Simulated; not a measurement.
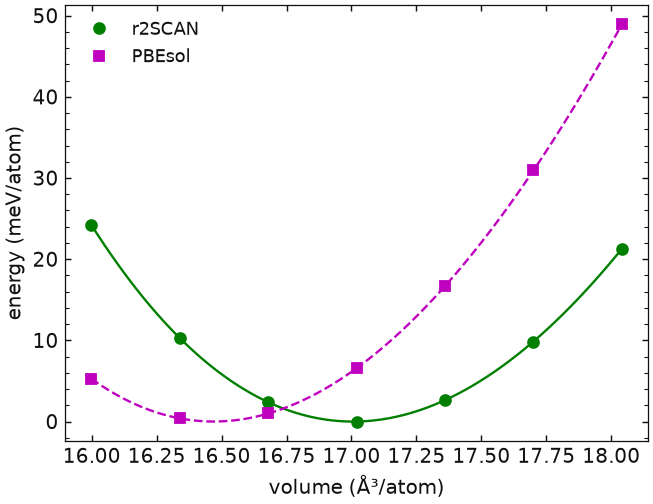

The plot gives the computed energy against volume, with one curve for each functional, for Ti (space group P6/mmm).

Calculation: plane-wave DFT, no spin polarisation; energies at scaled volumes of the given cell, shape and fractions fixed, counted from the fit's minimum, third-order Birch-Murnaghan fit. All runs: no spin polarisation.

k mesh 7×7×9; occupations Fermi–Dirac; smearing width 0.05 eV; potentials built-in PAW.

Settings that differ: r2SCAN: density cutoff 2000 eV, wave cutoff 500 eV; PBEsol: density cutoff 1680 eV, wave cutoff 420 eV.

The numbers behind the figure:

r2SCAN:
```
volume (Å³/atom)  energy (meV/atom)
           16.00              24.23
           16.34              10.29
           16.68               2.40
           17.02               0.00
           17.36               2.64
           17.70               9.85
           18.04              21.25
```

PBEsol:
```
volume (Å³/atom)  energy (meV/atom)
           16.00               5.27
           16.34               0.39
           16.68               0.99
           17.02               6.58
           17.36              16.69
           17.70              30.94
           18.04              48.92
```

Limits of the calculation: the atomic fractions, and in a volume scan the shape, are frozen while scaling, which makes layered, chain and framework solids too stiff.

Wall times with 3 atoms in the input: PBEsol single point (7 runs), 1.4 to 3.2 s each; r2SCAN single point (7 runs), 2.7 to 4.3 s each; PBEsol equation of state, 15 s; r2SCAN equation of state, 25 s. They ran on 2 threads of AMD EPYC 7R13 (Zen 3). The times give a sense of scale, and aren't a controlled comparison. The hosts were shared, so the times are rough. The program was a development build.
